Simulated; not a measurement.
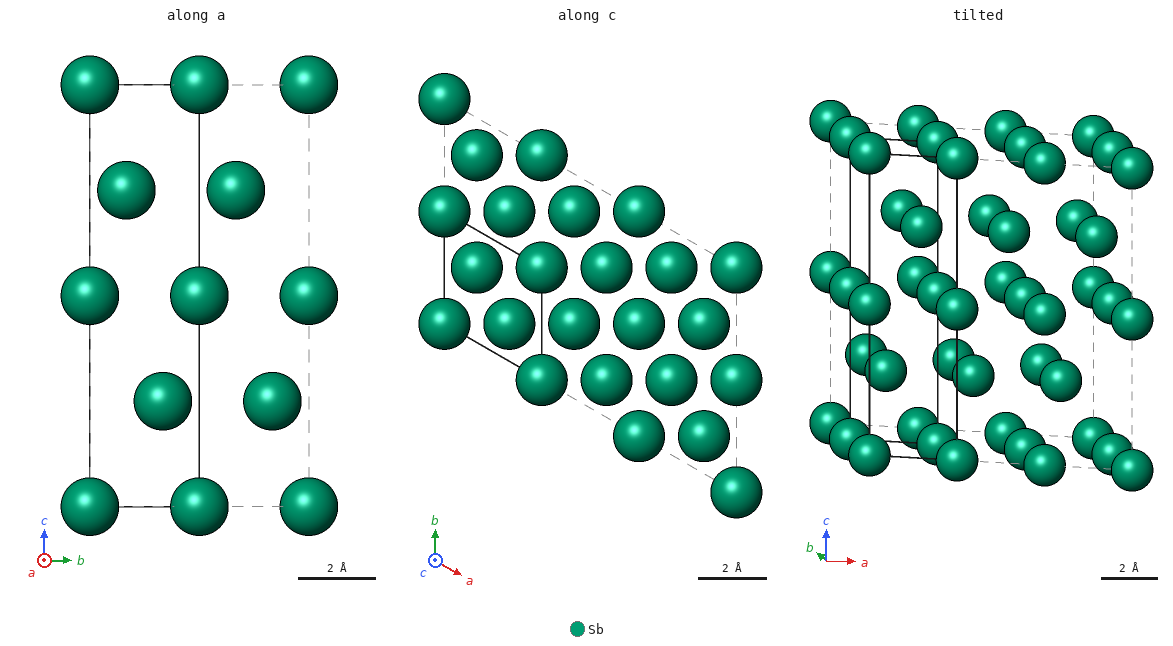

Shown here is a spheres-only view of the crystal, taken along the a axis, along the c axis and slightly off an axis. The drawing covers 3×2×1 cells, and the solid lines enclose one conventional unit cell. Cell: a = 3.308 Å, b = 3.308 Å, c = 11.039 Å, α = 90.00°, β = 90.00°, γ = 120.00°.

What is this?

The element is antimony. Its lattice is primitive hexagonal, its space group P6_3/mmc (No. 194). Type of structure: double hexagonal close-packed (α-La type). The cell holds four atoms.

Starting structure: a structure listed in the Materials Project, with elements exchanged, so it need not be a known form of the compound. The structure drawn was relaxed with the program, DFT PBE+D3(BJ), scalar-relativistic, plane waves, PAW.

The PBE+D3(BJ) cell relaxation behind this (4 atoms in its input) took 53 s of wall time on one thread of Arm Neoverse V2, with a peak memory of 0.45 GiB. The host was shared with other jobs. The program was a development build.
